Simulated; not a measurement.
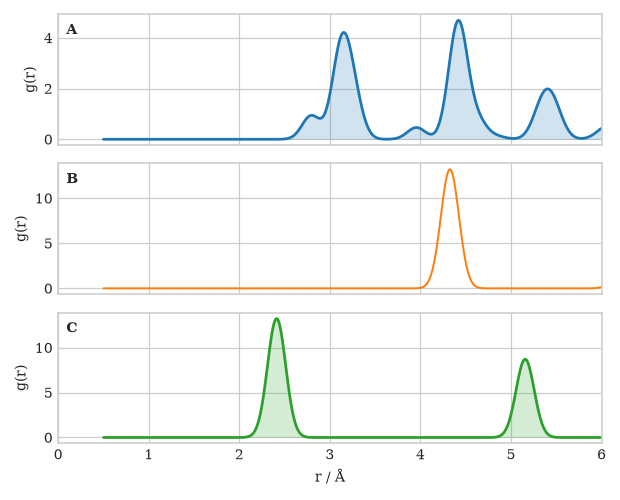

Calculated partial radial distribution functions of Ba15NiF32 (periodic cell with a defect put in), each distance broadened by a Gaussian of σ = 0.10 Å. Basis of the simulation: the geometry relaxed in a fixed cell with DFT PBE, scalar-relativistic, plane waves, PAW.

```
Ni Ba F
1.0
    12.48957    0.00000    0.00000
     0.00000   12.48957    0.00000
     0.00000    0.00000   12.48957
Ni Ba F
2 30 64
Direct
  0.50000 0.50000 0.50000
  0.00000 0.00000 0.00000
  0.00000 0.75499 0.24501
  0.50000 0.00000 0.00000
  0.25499 0.74501 0.50000
  0.50000 0.74501 0.25499
  0.75499 0.00000 0.24501
  0.74501 0.74501 0.50000
  0.00000 0.00000 0.50000
  0.24501 0.00000 0.24501
  0.50000 0.25499 0.25499
  0.50000 0.00000 0.50000
  0.74501 0.25499 0.50000
  0.50000 0.74501 0.74501
  0.75499 0.00000 0.75499
  0.75499 0.75499 0.00000
  0.74501 0.50000 0.25499
  0.50000 0.25499 0.74501
  0.00000 0.50000 0.50000
  0.75499 0.24501 0.00000
  0.00000 0.24501 0.75499
  0.25499 0.50000 0.74501
  0.24501 0.24501 0.00000
  0.50000 0.50000 0.00000
  0.74501 0.50000 0.74501
  0.00000 0.75499 0.75499
  0.00000 0.50000 0.00000
  0.24501 0.75499 0.00000
  0.00000 0.24501 0.24501
  0.25499 0.50000 0.25499
  0.25499 0.25499 0.50000
  0.24501 0.00000 0.75499
  0.38798 0.61202 0.38798
  0.88798 0.88798 0.11202
  0.87279 0.62566 0.37434
  0.12566 0.87434 0.37279
  0.37279 0.87434 0.12566
  0.62721 0.12566 0.12566
  0.62566 0.87279 0.37434
  0.37434 0.62566 0.87279
  0.61202 0.61202 0.61202
  0.37434 0.37434 0.12721
  0.37434 0.12721 0.37434
  0.61202 0.38798 0.38798
  0.37434 0.87279 0.62566
  0.62566 0.12721 0.62566
  0.12721 0.37434 0.37434
  0.62566 0.62566 0.12721
  0.12566 0.37279 0.12566
  0.12566 0.12566 0.37279
  0.12566 0.87434 0.62721
  0.87434 0.62721 0.12566
  0.62566 0.12721 0.37434
  0.37279 0.87434 0.87434
  0.37434 0.62566 0.12721
  0.62721 0.87434 0.12566
  0.88798 0.88798 0.88798
  0.61202 0.61202 0.38798
  0.61202 0.38798 0.61202
  0.37279 0.12566 0.12566
  0.62721 0.12566 0.87434
  0.37434 0.87279 0.37434
  0.38798 0.61202 0.61202
  0.87434 0.87434 0.37279
  0.88798 0.11202 0.88798
  0.38798 0.38798 0.61202
  0.37279 0.12566 0.87434
  0.62566 0.37434 0.87279
  0.87279 0.37434 0.62566
  0.12721 0.62566 0.62566
  0.12566 0.37279 0.87434
  0.87434 0.12566 0.37279
  0.11202 0.11202 0.11202
  0.87434 0.87434 0.62721
  0.87434 0.62721 0.87434
  0.11202 0.88798 0.88798
  0.87434 0.37279 0.12566
  0.12566 0.62721 0.12566
  0.62721 0.87434 0.87434
  0.12566 0.12566 0.62721
  0.62566 0.87279 0.62566
  0.62566 0.62566 0.87279
  0.62566 0.37434 0.12721
  0.37434 0.12721 0.62566
  0.12566 0.62721 0.87434
  0.87279 0.37434 0.37434
  0.87434 0.12566 0.62721
  0.12721 0.37434 0.62566
  0.38798 0.38798 0.38798
  0.11202 0.11202 0.88798
  0.11202 0.88798 0.11202
  0.87279 0.62566 0.62566
  0.12721 0.62566 0.37434
  0.87434 0.37279 0.87434
  0.88798 0.11202 0.11202
  0.37434 0.37434 0.87279
```

Which pair of elements belongs to which panel?

Answer. panel A is F–F (first distance 2.80 Å); panel B is Ni–Ba (first distance 4.33 Å); panel C is Ni–F (first distance 2.42 Å).

Tabulate the first and second shells, merging distances less than 0.12 Å apart and averaging over sites.

Answer.
```
 pair  first shell (Å)  neighbours in it  second shell (Å)  neighbours in the second
  F–F             2.80      0.75 F per F         3.11–3.27                      5.25
Ni–Ba             4.33      12 Ba per Ni  beyond the range                         –
 Ni–F             2.42        8 F per Ni              5.16                        24
```

Run time: the PBE relaxation behind this (48 atoms in its input) took 3.9 min of wall time on 4 threads (processor not recorded). Command: `dft run input.yaml --threads 4 --pin off --max-ram 6144MiB --backend cpu --events-out ev --progress --plain --runs-dir out`. The program was a development build.
